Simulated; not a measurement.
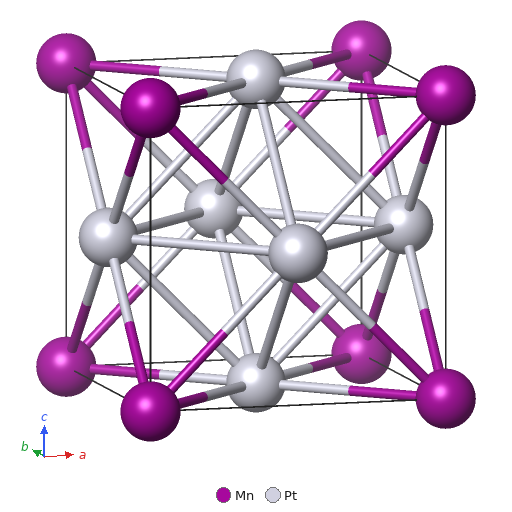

System: MnPt₃, space group Pm-3m (No. 221). The picture shows the cell.

The given structure:
```
CELL_PARAMETERS angstrom
3.90704 0.00000 0.00000
0.00000 3.90704 0.00000
0.00000 0.00000 3.90704
ATOMIC_POSITIONS crystal
Mn 0.00000 0.00000 0.00000
Pt 0.00000 0.50000 0.50000
Pt 0.50000 0.00000 0.50000
Pt 0.50000 0.50000 0.00000
```

Computed with an electronic-structure code: plane-wave density functional theory, PAW datasets, Gaussian smearing 0.05 eV: magnetic starts at the geometry given; energies counted from the first row's state on a like mesh; signs (u up, d down) over the magnetic atoms in order. Level: r2SCAN, collinear spin.

- PAW set: soft_2
- wave cutoff: 500 eV
- k mesh of first row: 8×8×8

Key: 1 = ferromagnetic (signs u); 2 = no spin polarisation; 3 = small parallel starting moments (signs u).

Describe the result: the energy relative to the first start of each magnetic start.

Among these starts the lowest are no. 1 and no. 3, which are equal within what the calculation resolves; no. 2 is 698 meV/atom higher.

```csv
magnetic start,energy relative to the first start (meV/atom),largest moment (μB),pressure (GPa)
no. 1,0,4.048,-0.03
no. 2,698,0.000,-12.62
no. 3,0,4.048,-0.03
```

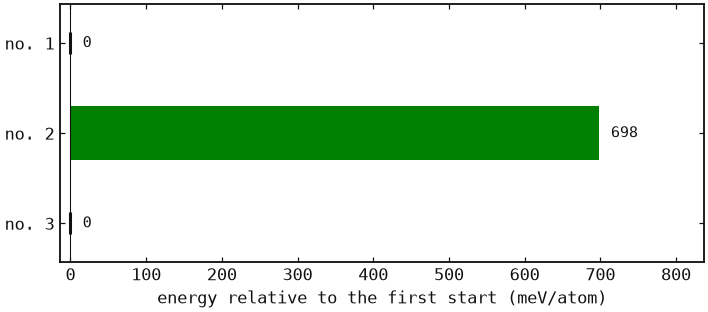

Run times: 3 of the runs behind this (r2SCAN single point; inputs of 4 atoms) needed 3.2 to 13 s of wall time each, on 4 threads of Arm Neoverse V2. Launch command: `dft run input.yaml --threads 4 --pin off --max-ram 7168MiB --backend cpu --events-out ev --progress --plain --runs-dir out`. The hosts were shared, and the program was a development build.
